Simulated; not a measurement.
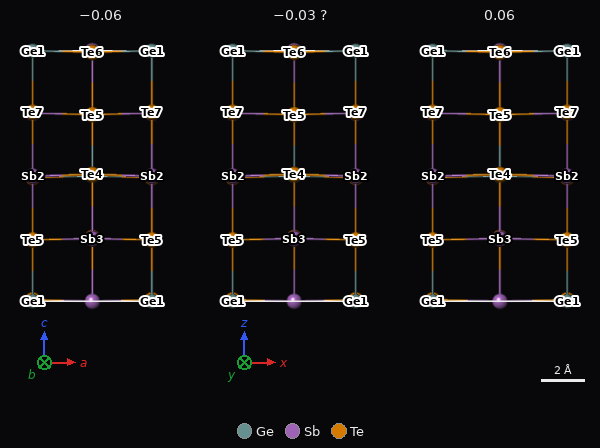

Energy scan for solid GeSb2Te4 (I-4m2), in which the cell is strained along x alone, with the atoms kept at their fractional coordinates. x, y and z are the Cartesian axes of the input. Style: ball-and-stick. Shown: the conventional cell (2 times the calculation's cell), along the b axis. Lengths and directions refer to the drawn axes.

Method: DFT PBEsol, scalar-relativistic, plane waves, PAW. Set-up: plane-wave cutoff 420 eV; k-point mesh 10 × 10 × 10; occupations gaussian; smearing width 0.15 eV; no spin polarisation. Energies (free energies at the smearing named) are counted from the relaxed crystal.

```tsv
strain	E − E(ref) (meV/atom)
−0.060	56.3
−0.045	29.8
−0.030	?
0.000	0.0
0.015	2.5
0.045	20.1
0.060	33.9
```

> One row is withheld. What is its energy?

A straight line between the two neighbours gives 19.9 meV/atom. A cubic through the four nearest rows (−0.060, −0.045, 0.000, 0.015) gives, with Lagrange weights, (−0.3000)(56.3) + (1.0000)(29.8) + (0.5000)(0.0) + (−0.2000)(2.5) = 12.4 meV/atom. The calculation gives 12.4 meV/atom, so the cubic is right to the digits shown and the straight line 7.5 meV/atom too high, as the curve bends upwards here.

The whole profile:

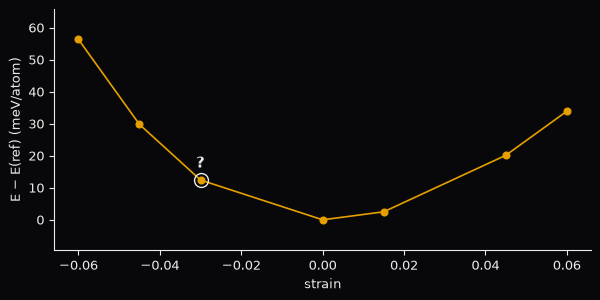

Cost: 7 of the runs behind this (PBEsol single point; inputs of 7 atoms) took 41 to 60 s of wall time each (median 44 s), on 2 threads of Intel Xeon 6975P-C (Granite Rapids). Launch command: `dft run input.yaml --threads 2 --pin off --max-ram 5120MiB --backend cpu --events-out ev --progress --plain --runs-dir out`. The hosts were shared, and the program was a development build.
